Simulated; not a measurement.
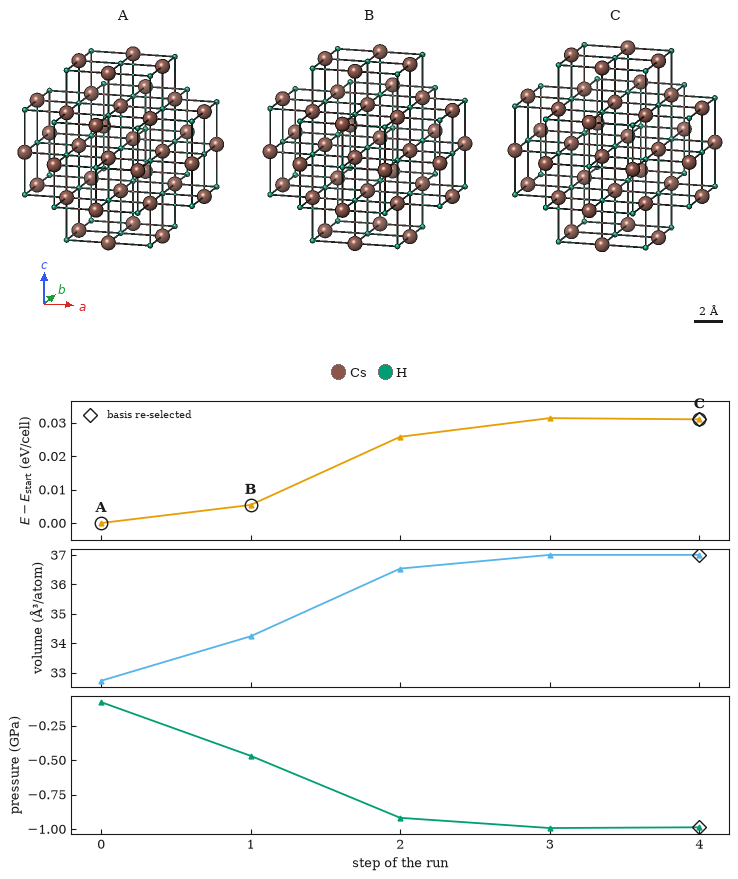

Frames of a relaxation of crystalline CsH (set up in Fm-3m), marked on the history of the run. The picture is a ball-and-stick view of the conventional cell (4 times the calculation's cell), seen slightly off an axis. Lengths and directions refer to the drawn axes.

Case: relaxed at -1 GPa.

These are results of DFT r2SCAN, scalar-relativistic, plane waves, PAW, not measurements.

The input:
```yaml
crystal:
  lattice:
    - [0.0, 3.1985863239, 3.1985863239]
    - [3.1985863239, 0.0, 3.1985863239]
    - [3.1985863239, 3.1985863239, 0.0]
  atoms:
    - { symbol: Cs, position: [0.0, 0.0, 0.0] }
    - { symbol: H, position: [0.5, 0.5, 0.5] }
basis:
  ecutwfc: 500
kpoints:
  mp_grid: { grid: [6, 6, 6] }
hamiltonian:
  xc: r2scan
scf:
  occupations: { method: gaussian, width: 0.02 }
output:
  forces: true
  stress: true
  eigenvalues: true
  write_density: true
  write_potential: true
  elf: true
  volumetric_format: npy
relax:
  adjacent_minimum: "off"
  f_tol: 0.008
  max_steps: 50
  cell: { stress_tol: 0.08, p_target: -1.0 }
```

Command:
```bash
dft run input.yaml --threads 1 --pin off --max-ram 2560MiB --backend cpu --events-out ev --progress --plain --runs-dir out
```

### Describe the path.

The atoms keep their places relative to the cell (all moves are under 0.005 Å). The drawn cell changes as follows: a = b = c 6.397 → 6.665 Å (+4.2 %); the volume changes by +13.1 %. Near-neighbour distances that change, for instance: Cs1–H2 3.199 → 3.332 Å. The space group stays Fm-3m (No. 225). After 3 accepted moves (4 points after the start) the energy has risen by 31.0 meV per cell of the calculation. With the target pressure of -1 GPa, the enthalpy E + pV changes by −22.4 meV per cell of the calculation. All forces vanish by symmetry, so only the cell relaxes. The pressure goes from −0.08 to −0.99 GPa. The SCF was repeated once at an unchanged geometry on a basis and grid sized afresh for the cell, which shifted the energy by 0.4 meV per cell of the calculation at most. Energy changes below include the shifts from bases selected anew. From step 0 to 1: volume +4.6 %, energy +5.4 meV per cell of the calculation. From step 1 to 4: volume +8.1 %, energy +25.6 meV per cell of the calculation.

Time and hardware: the run behind this (2 atoms in its input) needed 12 s of wall time on one thread of Arm Neoverse V2, with a peak memory of 0.51 GiB. The host was shared, and the program was a development build.
